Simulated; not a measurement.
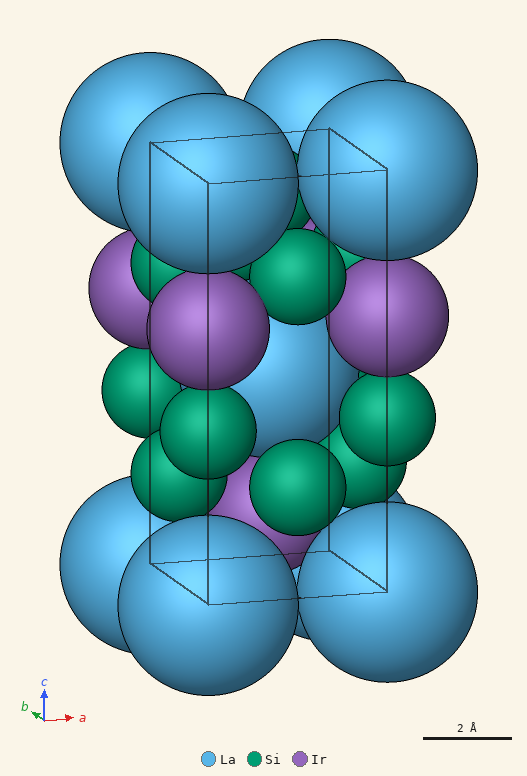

This space-filling model is shown slightly off an axis. The lines enclose the conventional unit cell; boundary atoms appear with their images.

LaSi$_{3}$Ir, space group I4mm (No. 107), a = 4.300 Å, b = 4.300 Å, c = 9.889 Å, α = 90.00°, β = 90.00°, γ = 90.00°. The model was built from a structure as deposited in the Crystallography Open Database. Earlier steps of the study, as a rule a relaxation of our own, may have changed the cell and positions, so they can lie some per cent off the listed ones. The program was used for an electronic-structure calculation on it.

This one geometry was computed with an electronic-structure code (DFT, plane waves, PAW) at four levels of theory: PBE with spin-orbit coupling, PBEsol, r2SCAN and LDA.

> Which level gives the highest pressure at this volume, and what does that say about its equilibrium volume?

Highest: PBE with spin-orbit coupling (-0.1 GPa), which points to the largest equilibrium volume. Lowest, with the smallest volume: LDA (-6.2 GPa). Levels within 0.5 GPa of each other can't be told apart.

> How does the band gap change with the level of theory?

All levels give a metal.

> Collect the results in a table.

| level | cutoff (eV) | k-mesh of the run's cell | gap (eV) | pressure (GPa) |
| --- | --- | --- | --- | --- |
| PBE with spin-orbit coupling | 420 | 10×10×10 | metal | -0.1 |
| PBEsol | 420 | 10×10×10 | metal | -3.9 |
| r2SCAN | 500 | 10×10×10 | metal | -1.2 |
| LDA | 420 | 10×10×10 | metal | -6.2 |

Gaps are taken on the k-mesh or band path of each run.

Wall times with 5 atoms in the input: PBEsol single point, 4.3 s; LDA single point, 4.5 s; r2SCAN single point, 8.5 s; PBE single point with spin-orbit coupling, 29 s. They ran on 4 threads of Intel Xeon 6975P-C (Granite Rapids). Launch command: `dft run input.yaml --threads 4 --pin off --max-ram 8192MiB --backend cpu --events-out ev --progress --plain --runs-dir out`. This isn't a like-for-like benchmark. The hosts were shared with other jobs. The program was a development build.
